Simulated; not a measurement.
**CuB16N16 (charge +1): nudged elastic band (part 1 of 3)**

CuB16N16 (defect cell, 33 atoms in the cell, total charge +1), computed with DFT PBE+D3(BJ), scalar-relativistic, plane waves, PAW, no spin polarisation.

The structure derives from a Materials Project entry. It belongs to a series of runs on one base structure; here: climbing-image band for the jump of Cu by 1.91 A.

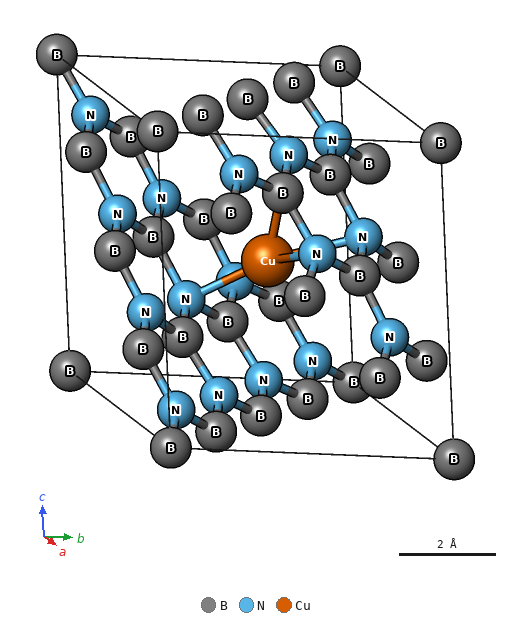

**Figure 1.** The structure as given in the input (ball-and-stick view of the cell of the calculation, seen slightly off an axis). An atom can appear more than once, as a periodic image.

**Summary**

```json
{"quantity": "outcome", "value": "converged"}
{"quantity": "highest image above the start", "value": "0.170 eV"}
{"quantity": "highest image above the end", "value": "0.170 eV"}
{"quantity": "electrons treated", "value": "146"}
{"quantity": "hardware", "value": "4 threads of Intel Xeon @ 2.90GHz (Ice Lake), 16 GiB of memory available, shared host"}
{"quantity": "wall time", "value": "2.1 min (CPU time 6.7 min)"}
{"quantity": "peak memory", "value": "1.3 GiB"}
```

**Notes**

The cell is charged and computed with a neutralising background, so its energy and pressure depend on the cell and aren't those of a real crystal. The order of the saddle point was not checked.

**The input**
```yaml
crystal:
  lattice:
    - [-5.0122276282, 2.8938109704, 3.2948837601]
    - [0.0, -5.7876219408, 3.29488376]
    - [5.0122276282, 2.8938109704, 3.2948837601]
  atoms:
    - { symbol: B, position: [0.2488411806, 0.750281538, 0.9995472458] }
    - { symbol: B, position: [0.4973539741, 0.4972543913, 0.9981947677] }
    - { symbol: B, position: [0.7504514182, 0.2494976289, 0.9998244708] }
    - { symbol: B, position: [0.9995822025, 0.7503186127, 0.2488741089] }
    - { symbol: B, position: [1.0005895188, 1.0006191561, 1.0005902267] }
    - { symbol: B, position: [0.2299814454, 0.4856885513, 0.2299907305] }
    - { symbol: B, position: [0.4899833736, 0.234421596, 0.2348502976] }
    - { symbol: B, position: [0.7750206025, 0.7720479251, 0.5182745448] }
    - { symbol: B, position: [0.7537789942, 1.0030673587, 0.2523931229] }
    - { symbol: B, position: [0.9982308387, 0.4972938516, 0.4973970896] }
    - { symbol: B, position: [0.2348813334, 0.2344608349, 0.4900194854] }
    - { symbol: B, position: [0.5182203929, 0.7719809537, 0.7749655934] }
    - { symbol: B, position: [0.5018061926, 1.0040470103, 0.5018099484] }
    - { symbol: B, position: [0.7683314453, 0.5144319504, 0.7683442378] }
    - { symbol: B, position: [0.9998420019, 0.2495173258, 0.7504693626] }
    - { symbol: B, position: [0.2523795793, 1.0030497025, 0.7537597738] }
    - { symbol: "N", position: [0.5796628735, 0.078236887, 0.3293306144] }
    - { symbol: "N", position: [0.845220062, 0.8449025031, 0.3431490562] }
    - { symbol: "N", position: [0.0701194675, 0.572654334, 0.321933662] }
    - { symbol: "N", position: [0.3293430678, 0.0782554706, 0.5796738898] }
    - { symbol: "N", position: [0.314343455, 0.3137311548, 0.3143478047] }
    - { symbol: "N", position: [0.6011077407, 0.850672347, 0.6011090981] }
    - { symbol: "N", position: [0.8507896875, 0.5991035464, 0.5996721982] }
    - { symbol: "N", position: [0.0826591213, 0.082734171, 0.8328088935] }
    - { symbol: "N", position: [0.0745980474, 0.3251974178, 0.5756407095] }
    - { symbol: "N", position: [0.343088318, 0.8448315192, 0.8451505448] }
    - { symbol: "N", position: [0.599645235, 0.5990778571, 0.8507813842] }
    - { symbol: "N", position: [0.8328117904, 0.0827367407, 0.0826620182] }
    - { symbol: "N", position: [0.8392567776, 0.3383555254, 0.8392587102] }
    - { symbol: "N", position: [0.0817209008, 0.832006917, 0.0817210349] }
    - { symbol: "N", position: [0.3218962256, 0.5726202159, 0.0700951806] }
    - { symbol: "N", position: [0.5755948245, 0.3251463321, 0.0745520709] }
    - { symbol: Cu, position: [0.4883458254, 0.5477283701, 0.4880872143] }
total_charge: 1
basis:
  ecutwfc: 420
  xc_grid: 2
kpoints:
  mp_grid: { grid: [2, 2, 2], shift: [0.5, 0.5, 0.5] }
hamiltonian:
  xc: pbe
  dispersion: d3bj
scf:
  occupations: { method: gaussian, width: 0.02 }
output:
  forces: true
neb:
  images: 5
  f_tol: 0.05
  max_iterations: 70
  order_check: false
  final_atoms:
    - { symbol: B, position: [0.2348502976, 0.7399833736, 0.984421596] }
    - { symbol: B, position: [0.4900194854, 0.4848813334, 0.9844608349] }
    - { symbol: B, position: [0.7504693626, 0.2498420019, 0.9995173258] }
    - { symbol: B, position: [0.9981947677, 0.7473539741, 0.2472543913] }
    - { symbol: B, position: [0.9998244708, 1.0004514182, 0.9994976289] }
    - { symbol: B, position: [0.2299907305, 0.4799814454, 0.2356885513] }
    - { symbol: B, position: [0.4973970896, 0.2482308387, 0.2472938516] }
    - { symbol: B, position: [0.7749655934, 0.7682203929, 0.5219809537] }
    - { symbol: B, position: [0.7683442378, 1.0183314453, 0.2644319504] }
    - { symbol: B, position: [0.9995472458, 0.4988411806, 0.500281538] }
    - { symbol: B, position: [0.2488741089, 0.2495822025, 0.5003186127] }
    - { symbol: B, position: [0.5018099484, 0.7518061926, 0.7540470103] }
    - { symbol: B, position: [0.5182745448, 1.0250206025, 0.5220479251] }
    - { symbol: B, position: [0.7537597738, 0.5023795793, 0.7530497025] }
    - { symbol: B, position: [1.0005902267, 0.2505895188, 0.7506191561] }
    - { symbol: B, position: [0.2523931229, 1.0037789942, 0.7530673587] }
    - { symbol: "N", position: [0.5996721982, 0.1007896875, 0.3491035464] }
    - { symbol: "N", position: [0.8507813842, 0.849645235, 0.3490778571] }
    - { symbol: "N", position: [0.0700951806, 0.5718962256, 0.3226202159] }
    - { symbol: "N", position: [0.3431490562, 0.095220062, 0.5949025031] }
    - { symbol: "N", position: [0.321933662, 0.3201194675, 0.322654334] }
    - { symbol: "N", position: [0.6011090981, 0.8511077407, 0.600672347] }
    - { symbol: "N", position: [0.8451505448, 0.593088318, 0.5948315192] }
    - { symbol: "N", position: [0.0826620182, 0.0828117904, 0.8327367407] }
    - { symbol: "N", position: [0.0817210349, 0.3317209008, 0.582006917] }
    - { symbol: "N", position: [0.3293306144, 0.8296628735, 0.828236887] }
    - { symbol: "N", position: [0.5796738898, 0.5793430678, 0.8282554706] }
    - { symbol: "N", position: [0.8392587102, 0.0892567776, 0.0883555254] }
    - { symbol: "N", position: [0.8328088935, 0.3326591213, 0.832734171] }
    - { symbol: "N", position: [0.0745520709, 0.8255948245, 0.0751463321] }
    - { symbol: "N", position: [0.3143478047, 0.564343455, 0.0637311548] }
    - { symbol: "N", position: [0.5756407095, 0.3245980474, 0.0751974178] }
    - { symbol: Cu, position: [0.4880872143, 0.7383458254, 0.2977283701] }
```

Command:
```bash
dft run input.yaml --threads 4 --pin off --max-ram 10240MiB --backend cpu --events-out ev --progress --plain --runs-dir out
```

**Output**
```
Warning: neb: disabling space-group detection — the band's intermediate images generally break the endpoint symmetry, so no spatial operation reduces the k-mesh or symmetrises the density, except that a semilocal band can use its path's symmetry ahead of convergence; time reversal is kept, so that k and −k are solved as one point where they differ and the mesh holds both, and exact exchange and, on two spinor components, a DFT+U term hold to it where the run has them: on two components no moment then forms, and a state that bears one, which a typed moment (crystal.atoms[].spin; refused beside efield: under a hybrid functional) reaches, can lie lower, under hf by electronvolts; crystal.symmetry.detect: false (a key that needs symmetry detection or time reversal refuses this as the deck is read) with time_reversal: false beside it drops time reversal too
Engine: dft, x86_64-unknown-linux-gnu
Pseudopotentials: kind: paw
Pseudopotential: B, paw, valence charge 3, recommended cutoff 420 eV (normal), B.paw
Pseudopotential: N, paw, valence charge 5, recommended cutoff 420 eV (normal), N.paw
Pseudopotential: Cu, paw, valence charge 19, recommended cutoff 420 eV (normal), Cu.paw
Functional definition: PBE
  parameter kappa = 0.804
  parameter beta = 0.06672455060314922
  exchange = pbe_x(kappa = kappa, mu = beta*pi^2/3)
  correlation = pbe_c(beta = beta)
parallel-image band execution: 2 concurrent image workers
NEB image 0
Crystal: 33 atoms, lattice volume = 286.743 Å³
Basis set: ecut = 420 eV, 5603 PW (Γ), exchange–correlation on 90×90×90 points (8 copies of the dense FFT grid, shifted against one another)
Bands: 106, of which v1, the nominal top of the filled ones, is band 73 counted from 1 (72 counted from 0)
Symmetry: 1 space group operations
k-points: 4 of 8 (time reversal used)
Non-local potential: B, projectors of the file, l = 0: 2, l = 1: 2, l = 2: 1
Non-local potential: N, projectors of the file, l = 0: 2, l = 1: 2, l = 2: 1
Non-local potential: Cu, projectors of the file, l = 0: 3, l = 1: 2, l = 2: 3, l = 3: 1
PAW form: soft (Blöchl's): semilocal exchange-correlation on the pseudo side does not see the compensation charge
PAW one-centre angular grid: B, 110 points (default); XC on 64 Gauss nodes
PAW one-centre angular grid: N, 110 points (default); XC on 64 Gauss nodes
PAW one-centre angular grid: Cu, 590 points (default); XC on 64 Gauss nodes
Initial density: superposition of atomic densities (neutral atoms scaled as one to the charged cell's electrons: chi_scale 0, normalization atom), corrected by the library's trained network
Initial wavefunctions: pseudopotential atomic-orbital guess
Functional: x = pbe(κ = 0.804, μ = 0.2195149727645171), c = pbe(β = 0.06672455060314922)
SCF iter   1: F=—  HF=-15314.351121 eV  |F-HF|=—  |Δ(HF+E_count)|=         —  Δρ=3.55e-2  dr2=2.68e0  ethr=1.77e-3  ⟨swp⟩=6.2  Hψ=1937  notcnv=0  defer=65
preconditioner: auto → Resta (q_TF=auto, 2.438 Å⁻¹)  ε∞=3.8  [insulator: Δε(μ)=4.534 eV  Ē_g=15.461 eV  σ=0.020 eV  W_gap=1.00  n_scr=74 (ndim 8)  ℏωp=25.8 eV  f_vac=0.008  D(μ)=0.00/eV (n_scr^D=0)  ε∞_Penn≈3.8]
SCF iter   2: F=—  HF=-15314.126714 eV  |F-HF|=—  |Δ(HF+E_count)|=   2.24e-1  Δρ=3.06e-2  dr2=1.44e0  ethr=1.77e-3  ⟨swp⟩=3.0  Hψ=823  notcnv=0  defer=102
SCF iter   3: F=—  HF=-15313.758021 eV  |F-HF|=—  |Δ(HF+E_count)|=   3.69e-1  Δρ=7.20e-3  dr2=1.68e-1  ethr=9.86e-4  ⟨swp⟩=2.0  Hψ=810  notcnv=0  defer=101
SCF iter   4: F=—  HF=-15313.727679 eV  |F-HF|=—  |Δ(HF+E_count)|=   3.03e-2  Δρ=3.93e-3  dr2=2.42e-2  ethr=1.15e-4  ⟨swp⟩=2.0  Hψ=561  notcnv=0  defer=102
SCF iter   5: F=—  HF=-15313.730861 eV  |F-HF|=—  |Δ(HF+E_count)|=   3.18e-3  Δρ=7.52e-4  dr2=2.33e-3  ethr=1.66e-5  ⟨swp⟩=2.2  Hψ=645  notcnv=0  defer=102
SCF iter   6: F=—  HF=-15313.731683 eV  |F-HF|=—  |Δ(HF+E_count)|=   8.22e-4  Δρ=1.48e-3  dr2=5.91e-3  ethr=1.60e-6  ⟨swp⟩=2.0  Hψ=397  notcnv=0  defer=102
SCF iter   7: F=—  HF=-15313.730831 eV  |F-HF|=—  |Δ(HF+E_count)|=   8.52e-4  Δρ=7.53e-4  dr2=1.46e-3  ethr=1.60e-6  ⟨swp⟩=2.0  Hψ=363  notcnv=0  defer=102
SCF iter   8: F=—  HF=-15313.730575 eV  |F-HF|=—  |Δ(HF+E_count)|=   2.55e-4  Δρ=1.66e-4  dr2=6.79e-5  ethr=1.00e-6  ⟨swp⟩=2.0  Hψ=362  notcnv=0  defer=102
SCF iter   9: F=—  HF=-15313.730485 eV  |F-HF|=—  |Δ(HF+E_count)|=   8.99e-5  Δρ=1.10e-5  dr2=3.53e-7  ethr=4.65e-8  ⟨swp⟩=2.0  Hψ=615  notcnv=0  defer=102
SCF iter  10: F=-15313.730485 eV  HF=-15313.730485 eV  |F-HF|=4.99e-9  |Δ(HF+E_count)|=   4.70e-9  Δρ=3.36e-6  dr2=2.94e-8  ethr=6.85e-11  ⟨swp⟩=4.0  Hψ=1298  notcnv=0
SCF 1 converged in 10 iterations: F = -15313.730485 eV  dr2 = 2.94e-8
  greatest PAW one-centre occupation: 1.000 electrons in one spin orbital (limit 2), on the Cu atom at site 32 (counted from 0), in its partial waves of l = 0
NSCF: frozen V_eff on 4 k-points
NEB image 6
SCF iter   1: F=—  HF=-15314.351052 eV  |F-HF|=—  |Δ(HF+E_count)|=         —  Δρ=3.55e-2  dr2=2.68e0  ethr=1.77e-3  ⟨swp⟩=6.0  Hψ=1888  notcnv=0  defer=70
SCF iter   2: F=—  HF=-15314.126952 eV  |F-HF|=—  |Δ(HF+E_count)|=   2.24e-1  Δρ=3.06e-2  dr2=1.44e0  ethr=1.77e-3  ⟨swp⟩=3.0  Hψ=823  notcnv=0  defer=102
SCF iter   3: F=—  HF=-15313.758059 eV  |F-HF|=—  |Δ(HF+E_count)|=   3.69e-1  Δρ=7.20e-3  dr2=1.68e-1  ethr=9.87e-4  ⟨swp⟩=2.0  Hψ=810  notcnv=0  defer=101
SCF iter   4: F=—  HF=-15313.727743 eV  |F-HF|=—  |Δ(HF+E_count)|=   3.03e-2  Δρ=3.94e-3  dr2=2.43e-2  ethr=1.15e-4  ⟨swp⟩=2.0  Hψ=567  notcnv=0  defer=102
SCF iter   5: F=—  HF=-15313.730934 eV  |F-HF|=—  |Δ(HF+E_count)|=   3.19e-3  Δρ=7.53e-4  dr2=2.33e-3  ethr=1.66e-5  ⟨swp⟩=2.2  Hψ=645  notcnv=0  defer=102
SCF iter   6: F=—  HF=-15313.731766 eV  |F-HF|=—  |Δ(HF+E_count)|=   8.32e-4  Δρ=1.48e-3  dr2=5.91e-3  ethr=1.59e-6  ⟨swp⟩=2.0  Hψ=397  notcnv=0  defer=102
SCF iter   7: F=—  HF=-15313.730910 eV  |F-HF|=—  |Δ(HF+E_count)|=   8.55e-4  Δρ=7.55e-4  dr2=1.46e-3  ethr=1.59e-6  ⟨swp⟩=2.0  Hψ=363  notcnv=0  defer=102
SCF iter   8: F=—  HF=-15313.730656 eV  |F-HF|=—  |Δ(HF+E_count)|=   2.55e-4  Δρ=1.67e-4  dr2=6.87e-5  ethr=1.00e-6  ⟨swp⟩=2.0  Hψ=362  notcnv=0  defer=102
SCF iter   9: F=—  HF=-15313.730485 eV  |F-HF|=—  |Δ(HF+E_count)|=   1.71e-4  Δρ=1.07e-5  dr2=3.32e-7  ethr=4.70e-8  ⟨swp⟩=2.0  Hψ=615  notcnv=0  defer=102
SCF iter  10: F=-15313.730485 eV  HF=-15313.730485 eV  |F-HF|=4.45e-9  |Δ(HF+E_count)|=  1.82e-11  Δρ=3.30e-6  dr2=2.83e-8  ethr=6.85e-11  ⟨swp⟩=4.0  Hψ=1298  notcnv=0
SCF 2 converged in 10 iterations: F = -15313.730485 eV  dr2 = 2.83e-8
[... from here on the iterations of each SCF are left out, up to the last one ...]
NSCF: frozen V_eff on 4 k-points
NEB end point (image 0): max|allowed force component| = 8.824e-3 eV/Å (the criterion of neb.relax_end_points is 1.000e-2)
NEB end point (image 6): max|allowed force component| = 8.549e-3 eV/Å (the criterion of neb.relax_end_points is 1.000e-2)
NEB image 1
preconditioner: auto → Resta (q_TF=auto, 2.438 Å⁻¹)  ε∞=3.8  [insulator: Δε(μ)=4.374 eV  Ē_g=15.476 eV  σ=0.020 eV  W_gap=1.00  n_scr=74 (ndim 8)  ℏωp=25.8 eV  f_vac=0.007  D(μ)=0.00/eV (n_scr^D=0)  ε∞_Penn≈3.8]
SCF 3 converged in 10 iterations: F = -15313.636287 eV  dr2 = 4.40e-8
NEB image 2
preconditioner: auto → Resta (q_TF=auto, 2.438 Å⁻¹)  ε∞=3.8  [insulator: Δε(μ)=4.243 eV  Ē_g=15.483 eV  σ=0.020 eV  W_gap=1.00  n_scr=74 (ndim 8)  ℏωp=25.8 eV  f_vac=0.006  D(μ)=0.00/eV (n_scr^D=0)  ε∞_Penn≈3.8]
SCF 4 converged in 10 iterations: F = -15313.398022 eV  dr2 = 1.70e-8
NEB image 3
preconditioner: auto → Resta (q_TF=auto, 2.438 Å⁻¹)  ε∞=3.8  [insulator: Δε(μ)=4.184 eV  Ē_g=15.484 eV  σ=0.020 eV  W_gap=1.00  n_scr=74 (ndim 8)  ℏωp=25.8 eV  f_vac=0.006  D(μ)=0.00/eV (n_scr^D=0)  ε∞_Penn≈3.8]
SCF 5 converged in 10 iterations: F = -15313.257524 eV  dr2 = 6.63e-9
NEB image 4
preconditioner: auto → Resta (q_TF=auto, 2.438 Å⁻¹)  ε∞=3.8  [insulator: Δε(μ)=4.244 eV  Ē_g=15.483 eV  σ=0.020 eV  W_gap=1.00  n_scr=74 (ndim 8)  ℏωp=25.8 eV  f_vac=0.006  D(μ)=0.00/eV (n_scr^D=0)  ε∞_Penn≈3.8]
SCF 6 converged in 10 iterations: F = -15313.398624 eV  dr2 = 1.77e-8
NEB image 5
SCF 7 converged in 10 iterations: F = -15313.636676 eV  dr2 = 4.51e-8
NEB iter   1: max|band force component| = 2.348e0 eV/Å  barrier→ = 0.4730 eV  barrier← = 0.4730 eV  Δτ_max = 0.0840 Å  (70 SCF iters)
```
